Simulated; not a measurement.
System: HfS3.

```xyz
8
Lattice="5.0389 0.0000 0.0178 0.0000 3.5680 0.0000 -1.1521 0.0000 9.0059" Properties=species:S:1:pos:R:3 pbc="T T T"
Hf    0.6786    2.6760    5.8826
Hf    3.2083    0.8920    3.1411
S     4.2594    2.6760    1.6058
S    -0.3726    0.8920    7.4179
S     0.6855    0.8920    4.0269
S     3.2014    2.6760    4.9968
S     1.7189    0.8920    7.4280
S     2.1680    2.6760    1.5956
```

Space group P2₁/m; a structure from a database of computed crystals, not necessarily the ambient phase.

All numbers below come from DFT PBEsol, scalar-relativistic, plane waves, PAW.

### Predict the valence pseudo-density and electron localisation function between the atoms.

S–S (2.09 Å): the density is about 0.9 e/Å³ at the midpoint; the ELF peaks at about 0.75 between the atoms.
Hf–S (2.67 Å): the density is about 0.35 e/Å³ at the midpoint; the ELF peaks at about 0.90 in the valence shell of S, 0.9 Å from its nucleus, and is about 0.40 at the midpoint.

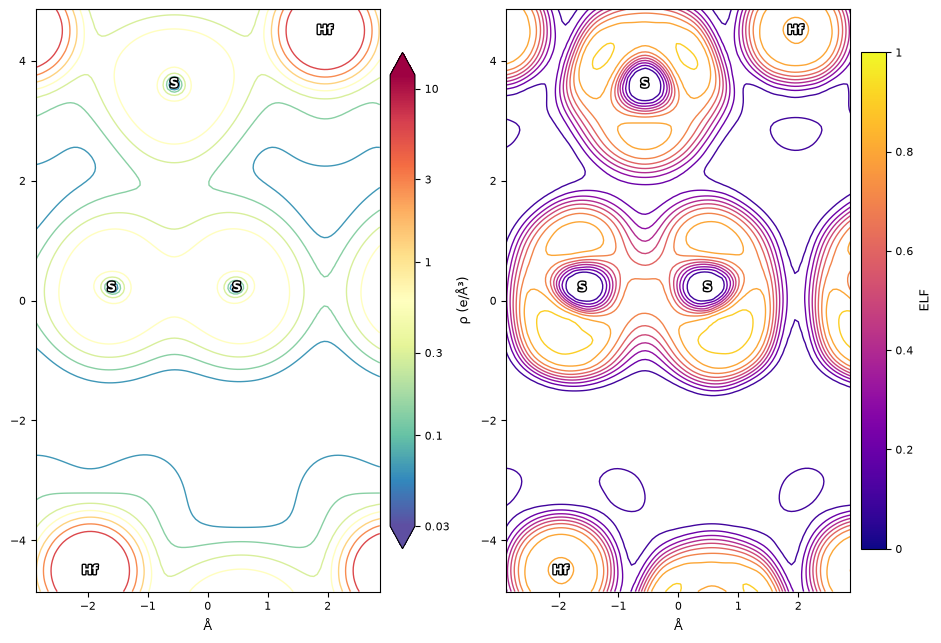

Computed valence pseudo-density and electron localisation function on the (010) plane of the conventional cell, in this order. 

The PBEsol single point behind this (8 atoms in its input) took 25 s (wall time) on 2 threads of Arm Neoverse V1, with a peak memory of 0.69 GiB. The command was `dft run input.yaml --threads 2 --pin off --max-ram 5120MiB --backend cpu --events-out ev --progress --plain --runs-dir out`. The host was shared with other jobs. The program was a development build.
